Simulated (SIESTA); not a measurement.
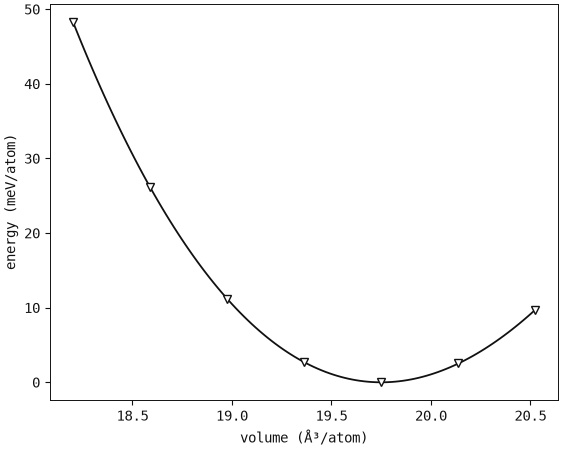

Plotted: energy against volume.

How it was computed, with SIESTA 5.4.2: DFT in numerical atomic orbitals with pseudopotentials, no spin polarisation; energies at scaled volumes of the given cell, shape and fractions fixed, counted from the fit's minimum, third-order Birch-Murnaghan fit. Level: LDA.

Question: For which of these solids was it computed?
A. BN, P6_3/mmc (No. 194)
B. Au, Fm-3m (No. 225)
C. ZnSO₄, F-43m (No. 216)
D. Sn₂Pt, Fm-3m (No. 225)

Answer: C, ZnSO₄: energy from 0.00 meV/atom to 48.31 meV/atom, V0 19.75 Å³/atom, B0 110 GPa. The others give: Au, energy from 0.54 meV/atom to 40.84 meV/atom, V0 16.71 Å³/atom, B0 189 GPa; Sn₂Pt, energy from 0.53 meV/atom to 40.08 meV/atom, V0 22.29 Å³/atom, B0 108 GPa; BN, energy from 0.14 meV/atom to 31.89 meV/atom, V0 9.006 Å³/atom, B0 250 GPa.

For Au, limits of the calculation: mulliken charges of long orbitals; short basis over semicore shells; spin-orbit coupling left out, heavy elements.

For BN, limits of the calculation: mulliken charges of long orbitals; the atomic fractions, and in a volume scan the shape, are frozen while scaling, which makes layered, chain and framework solids too stiff.

For Sn₂Pt, limits of the calculation: mulliken charges of long orbitals; short basis over semicore shells; spin-orbit coupling left out, heavy elements.

For ZnSO₄, limits of the calculation: mulliken charges of long orbitals; short basis over semicore shells; valence orbitals made in semicore potential; the atomic fractions, and in a volume scan the shape, are frozen while scaling, which makes layered, chain and framework solids too stiff.

Cost: 4 timed runs behind this (LDA equation of state) took 1.7 to 10 min of wall time each, on one thread of Arm Neoverse V2. The hosts were shared with other jobs.
